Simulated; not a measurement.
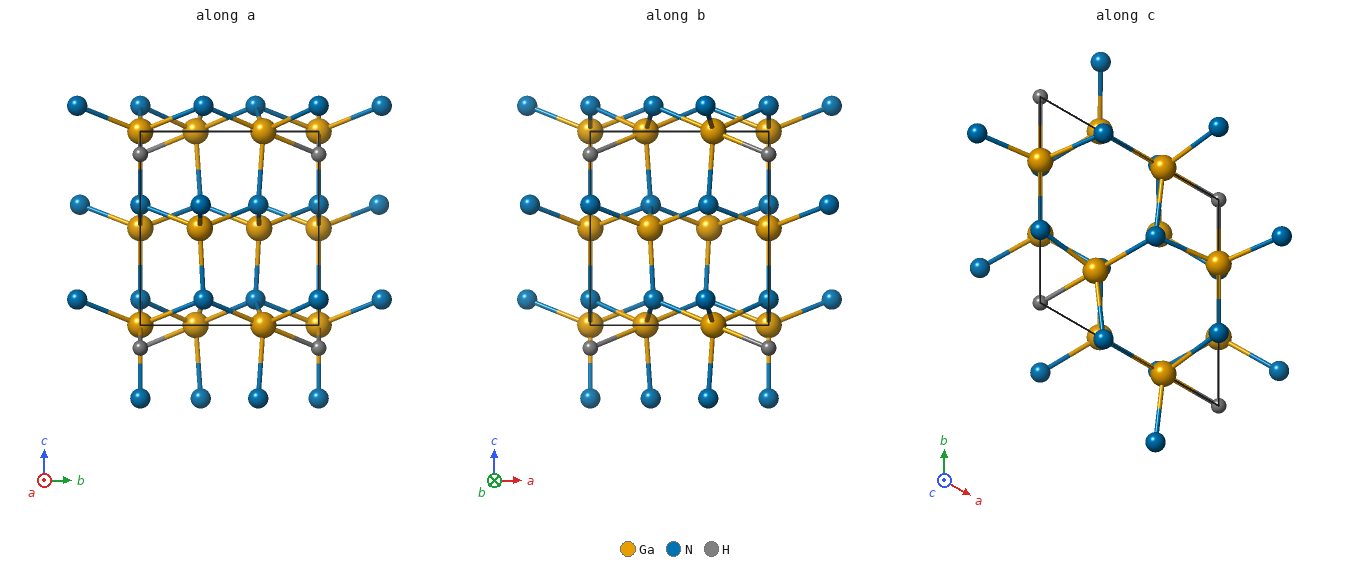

An orthographic ball-and-stick view of the structure, along the a axis, along the b axis and along the c axis. Atoms at the boundary of the conventional unit cell (the box) are drawn once for each face, edge or corner they touch. A few atoms beyond the faces are included.

The cell is given by a = 5.57 Å, b = 5.57 Å, c = 5.24 Å, α = 90.00°, β = 90.00°, γ = 120.00°.

The composition is Ga6HN6.

Question: State the space group and its number.

Answer: P31m (No. 157), with Ga on 3c, Ga on 3c, N on 3c, N on 3c and H on 1a.

Question: How is N coordinated?

Answer: Each N has four Ga in a distorted tetrahedral arrangement at about 1.9 to 2.0 Å.

Question: Is the bonded network molecular, chain-like, layered or three-dimensional?

Answer: The bonds build a three-dimensional framework.

Provenance: a structure listed in the Materials Project, repeated into a supercell with a point defect put in. Later steps of the study changed the cell or its atoms. A calculation with the program used it as input.

A run of the PBE path search behind this (13 atoms in its input) needed 75 s of wall time on 4 threads of Arm Neoverse V2, with a peak memory of 0.9 GiB. Launch command: `dft run input.yaml --threads 4 --pin off --max-ram 10240MiB --backend cpu --events-out ev --progress --plain --runs-dir out`. The host was shared, and the program was a development build.
